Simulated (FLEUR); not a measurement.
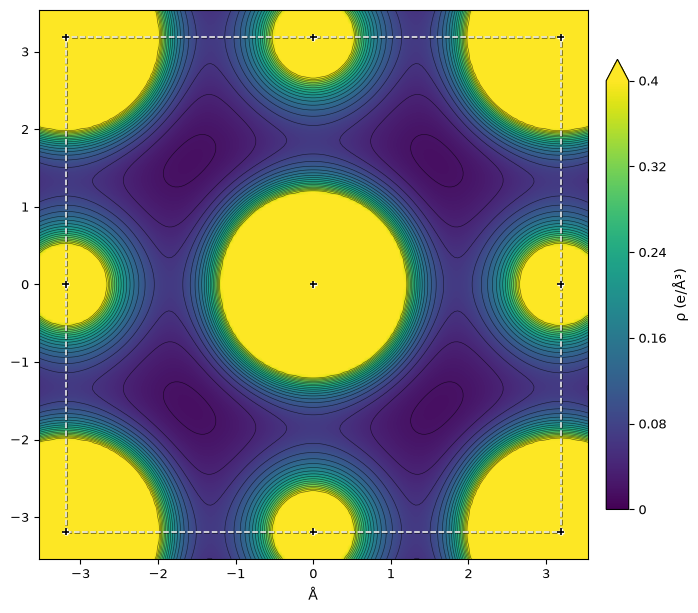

The electron density on a plane through atoms (crosses mark nuclei in the plane).

All numbers below come from Kohn-Sham DFT of a periodic cell, PBEsol, all-electron (FLEUR MaX-R8.1 (later development tree)).

Candidates:
A. GaN, a = 3.18 Å, b = 3.18 Å, c = 5.17 Å, α = 90.00°, β = 90.00°, γ = 120.00°. Space group P6₃mc.
B. SnTe, a = 7.72 Å, b = 4.46 Å, c = 4.46 Å, α = 90.00°, β = 125.26°, γ = 90.00°. Space group P1; changed on purpose from its base cell (atoms moved at random by about 0.05 A).
C. CsH, a = 6.38 Å, b = 6.38 Å, c = 6.38 Å, α = 90.00°, β = 90.00°, γ = 90.00°. Space group Fm-3m.

Question: Which candidate gave the map?

Answer: Candidate C: CsH on the (010) plane of the conventional cell, which holds Cs and H. Cs–H (3.19 Å): ρ at the midpoint is about 0.1 e/Å³.

Time and hardware: 3 timed runs behind this (PBEsol single point; inputs of 2 to 4 atoms) needed 58 s to 30 min of wall time each, on 1 to 4 threads or MPI ranks of various AMD EPYC, Arm Neoverse and Intel Xeon processors. The hosts were shared, so the times are rough.
